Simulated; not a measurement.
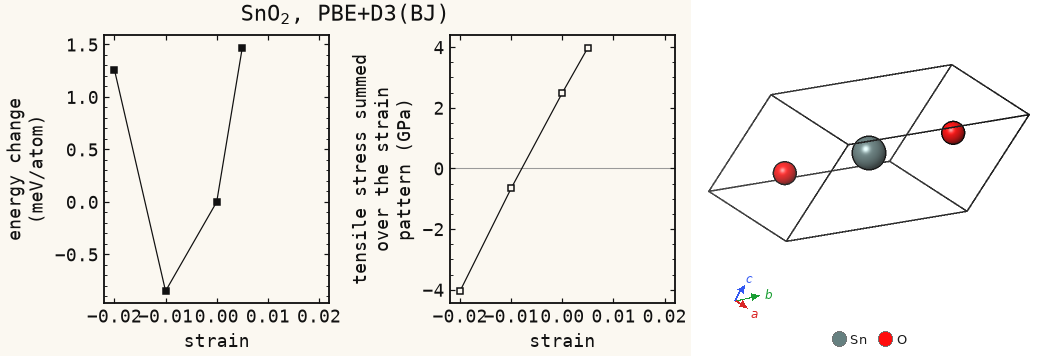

Plotted: energy change and tensile stress summed over the strain pattern against strain for SnO₂, space group R-3m (No. 166). The cell is drawn beside the plot.

Starting cell:
```
CELL_PARAMETERS angstrom
1.61709 0.93363 4.80059
-1.61709 0.93363 4.80059
0.00000 -1.86726 4.80059
ATOMIC_POSITIONS crystal
Sn 0.50000 0.50000 0.50000
O 0.23717 0.23717 0.23717
O 0.76283 0.76283 0.76283
```

Method: homogeneous strain of a crystal along one Voigt pattern with engineering shear, fractional coordinates fixed, by plane-wave density functional theory with PAW datasets, free energies less that of the undisturbed cell; scalar-relativistic. Level: PBE with D3(BJ), no spin polarisation.

wave cutoff 420 eV; k mesh 12×12×12; occupations Gaussian; smearing width 0.05 eV; k shift (0, 0, 0) (mesh steps); start as given; strain pattern (0, 1, 0, 0, 0, 0) (xx yy zz yz xz xy with engineering shear).

The points at strain 0.015 and 0.020 are left out of the plot. What values does the calculation give there?

```csv
strain,energy change (meV/atom),tensile stress summed over the strain pattern (GPa)
0.015,6.35,6.8
0.020,9.74,8.1
```

Caveats: reference crystal is not relaxed.

Cost: 6 of the runs behind this (PBE+D3(BJ) single point; inputs of 3 atoms) needed 8.5 to 21 s of wall time each (median 21 s), on one thread (processor not recorded). Launch command: `dft run input.yaml --threads 1 --pin off --max-ram 1228MiB --backend cpu --events-out ev --progress --plain --runs-dir out`. The program was a development build.
